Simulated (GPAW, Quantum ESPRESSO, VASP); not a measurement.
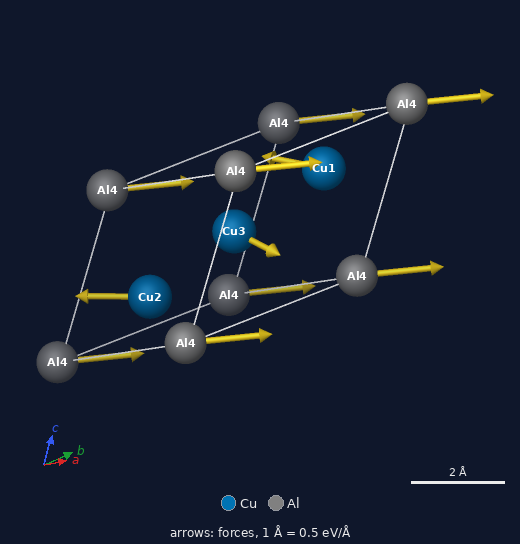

AlCu₃ (4 atoms) with its atoms moved off their places at random, by some hundredths of an ångström. The arrows are the forces from GPAW (PAW data 1.2.1). The parent cell is a structure listed in the Materials Project. It needn't be the stable form of this composition.

```
Cu Al
1.0
     0.00000    2.88801    2.88801
     2.88801    0.00000    2.88801
     2.88801    2.88801    0.00000
Cu Al
3 1
Direct
  0.75721 0.75143 0.74816
  0.25563 0.25694 0.25137
  0.48943 0.49828 0.51088
  0.99419 0.98404 0.00658
```

The same cell was run in three programs or potential sets. Alike in all runs: functional PBE; k mesh 8 × 8 × 8 on the run's cell of 4 atoms; occupations fermi-dirac, width 0.05 eV; no spin polarisation; no spin-orbit coupling. The table gives the size of the force on each atom, with the net force on the cell removed.

| program | force on Cu1 (eV/Å) | force on Cu2 (eV/Å) | force on Cu3 (eV/Å) | force on Al4 (eV/Å) |
| --- | --- | --- | --- | --- |
| GPAW (PAW data 1.2.1) | 0.522 | 0.593 | 0.439 | 0.735 |
| VASP (PBE potentials, release 64 Cu, Al) | 0.513 | 0.582 | 0.429 | 0.724 |
| Quantum ESPRESSO (SSSP 1.3 efficiency) | ? | ? | ? | ? |

What does Quantum ESPRESSO (SSSP 1.3 efficiency) give?

Answer. 0.516 eV/Å on Cu1, 0.585 eV/Å on Cu2, 0.432 eV/Å on Cu3 and 0.728 eV/Å on Al4. The medians of the other rows are 0.517, 0.588, 0.434, 0.730 eV/Å.

How well do the programs agree?

Answer. The force on Al4, the largest, spans 0.724 to 0.735 eV/Å. Against the median force vectors, the rows deviate by 0.003 eV/Å rms as a rule, and GPAW (PAW data 1.2.1) most, by 0.007 eV/Å. With one functional throughout, the spread comes from potentials, basis sets and numerical settings. Deviations count direction as well as size.

Wall times with 4 atoms in the input: PBE single point in Quantum ESPRESSO, 6.7 min on one thread of Arm Neoverse V1. Time covers all that its run computed. The hosts were shared, so times are rough. Quantum ESPRESSO was version 7.5.
